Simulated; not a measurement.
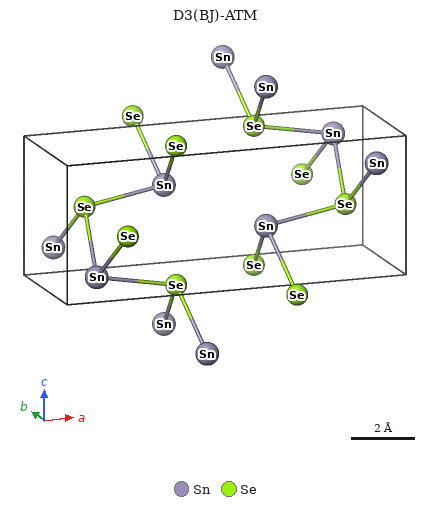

Crystalline SnSe (set up in Pnma), relaxed (cell and atoms) with several dispersion corrections. The picture shows the result with D3(BJ)-ATM. A ball-and-stick model of the cell of the calculation, seen slightly off an axis.

Computed with an electronic-structure code: r2SCAN, built-in PAW. Set-up: plane-wave cutoff 500 eV; k-point mesh 3 × 6 × 6; occupations fermi-dirac; smearing width 0.05 eV; no spin polarisation; cell and atoms relaxed; force threshold 0.01 eV/Å.

```json
{"dispersion correction": "D3(BJ)-ATM", "volume (Å³/atom)": "27.458", "a (Å)": "11.567", "b (Å)": "4.119", "c (Å)": "4.611"}
{"dispersion correction": "rVV10", "volume (Å³/atom)": "27.185", "a (Å)": "11.546", "b (Å)": "4.124", "c (Å)": "4.567"}
{"dispersion correction": "none", "volume (Å³/atom)": "28.297", "a (Å)": "11.682", "b (Å)": "4.125", "c (Å)": "4.698"}
{"dispersion correction": "D4", "volume (Å³/atom)": "?", "a (Å)": "?", "b (Å)": "?", "c (Å)": "?"}
{"dispersion correction": "D3(BJ)", "volume (Å³/atom)": "27.247", "a (Å)": "11.535", "b (Å)": "4.116", "c (Å)": "4.590"}
```

Question: Fill in the missing row.

Answer: With D4 the volume falls between D3(BJ)-ATM (27.458) and none (28.297). The calculation gives 27.972 Å³/atom (a = 11.671 Å, b = 4.125 Å, c = 4.649 Å). In order of volume: rVV10 < D3(BJ) < D3(BJ)-ATM < D4 < none; the spread is 4.1 %.

Whether another phase lies lower wasn't checked.

Limits of the set-up: without a dispersion correction the spacing of layers or molecules that only dispersion holds together is unreliable.

Run times: 5 timed runs behind this (inputs of 8 atoms) took 1.9 to 2.7 min of wall time each (median 2.1 min), on 4 threads of Arm Neoverse V2. Among them: r2SCAN+D3(BJ) cell relaxation, 2 min; r2SCAN cell relaxation, 2.1 min; r2SCAN+D4 cell relaxation, 2.7 min. Each time covers all that its run computed. The hosts were shared, so the times are rough. The program was a development build.
